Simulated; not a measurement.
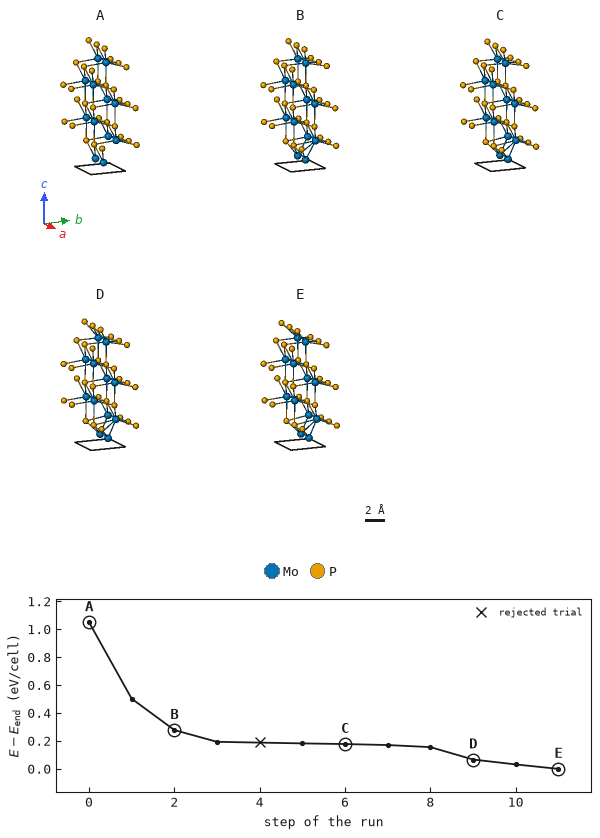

Frames of a relaxation of a slab of composition MoP (cut from the P-6m2 phase), marked on the history of the run. The picture is a ball-and-stick view of the 2 × 1 repeat of the cell, outlined in the plane, without the vacuum, seen slightly off an axis.

Case: (1 0 1) slab, atoms relaxed. The slab is the (1 0 1) face of MoP.

The calculation used DFT PBEsol, scalar-relativistic, plane waves, PAW. (plane-wave cutoff 420 eV; k-point mesh 12 × 8 × 1; occupations gaussian; smearing width 0.1 eV; no spin polarisation; dipole correction; atoms relaxed in a fixed cell; force threshold 0.02 eV/Å; at most 60 steps)

> What happens along the run?

The run was cut off at its time limit before the relaxation converged, so the last structure is only a point on the way. The energy falls by 1.051 eV per cell of the calculation in 10 accepted moves (11 points after the start). The largest force component goes from 2.7 to 0.31 eV/Å. The line search rejected the trial step at point 4 of the run, counted from 0. A P atom moves most relative to the layer's centre: 0.87 Å at 65° to the normal (−c side). By element the largest moves are P 0.87 Å, Mo 0.70 Å. The lattice vectors keep their values. Among the contacts that change: P–P 3.206 → 2.507 Å, Mo–Mo 3.206 → 2.705 Å, Mo–P 2.438 → 2.607 Å, Mo–P 2.438 → 2.316 Å. Bond angles that change, for instance: Mo–P–Mo 135.4° → 158.5°, P–Mo–P 82.2° → 61.7°, Mo–P–Mo 135.4° → 120.8°. The run took 32 min on 1 thread of Intel(R) Xeon(R) Platinum 8259CL CPU @ 2.50GHz (Skylake/Cascade Lake) (shared host), peak memory 1.3 GiB. From step 0 to 2: a Mo atom moves most (0.37 Å), energy −0.773 eV per cell of the calculation. From step 2 to 6: a Mo atom moves most (0.27 Å), energy −0.100 eV per cell of the calculation. From step 6 to 9: a P atom moves most (0.31 Å), energy −0.111 eV per cell of the calculation. From step 9 to 11: a P atom moves most (0.37 Å), energy −67.1 meV per cell of the calculation.
